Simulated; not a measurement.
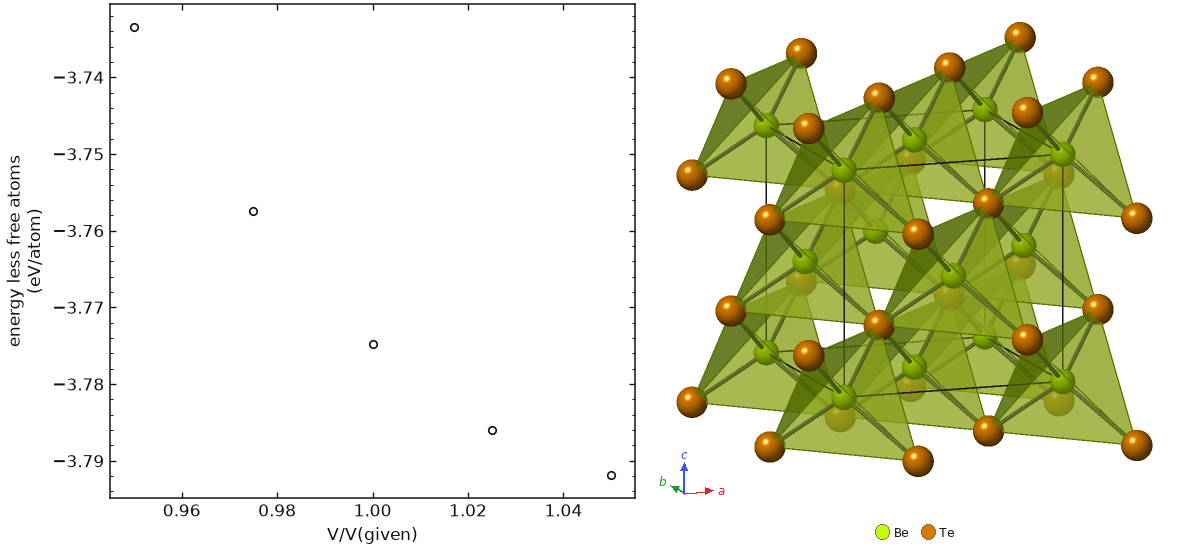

The plot gives the computed energy less free atoms against V/V(given) for BeTe, space group F-43m (No. 216). The conventional cell is drawn beside the plot.

The given structure:
```
Be Te
1.0
     0.00000    2.77000    2.77000
     2.77000    0.00000    2.77000
     2.77000    2.77000    0.00000
Be Te
1 1
Direct
  0.00000 0.00000 0.00000
  0.75000 0.75000 0.75000
```

Method: periodic Kohn-Sham DFT of a crystal at fixed atoms, scaled to the stated factor times the given cell; pressure positive in compression, energy less spherical unpolarised free atoms. Level: PBE.

| setting | value |
| --- | --- |
| method | all-electron LAPW |
| relativity | scalar |
| k mesh | 11×11×11 |
| occupations | Fermi–Dirac |
| smearing width | 0.05 eV |
| basis error target | 0.5 (meV/atom) |
| nucleus | Gaussian |

V(given) is 21.25 Å³/atom.

From this curve and the settings, what does the calculation give for the pressure at the same points?

The pressure falls from 8.382 GPa at V/V(given) 0.950 to 1.023 GPa at 1.050.

```json
{"V/V(given)": "0.950", "pressure (GPa)": "8.382"}
{"V/V(given)": "0.975", "pressure (GPa)": "6.203"}
{"V/V(given)": "1.000", "pressure (GPa)": "4.268"}
{"V/V(given)": "1.025", "pressure (GPa)": "2.550"}
{"V/V(given)": "1.050", "pressure (GPa)": "1.023"}
```

Limits of the calculation: no spin-orbit coupling on heavy atoms; the volumes run don't bracket the minimum of the energy, so any equilibrium value is extrapolated.

Time and hardware: 5 timed runs behind this (inputs of 2 atoms) needed 15 to 20 s of wall time each (median 15 s), on one thread (processor not recorded). The program was a development build.
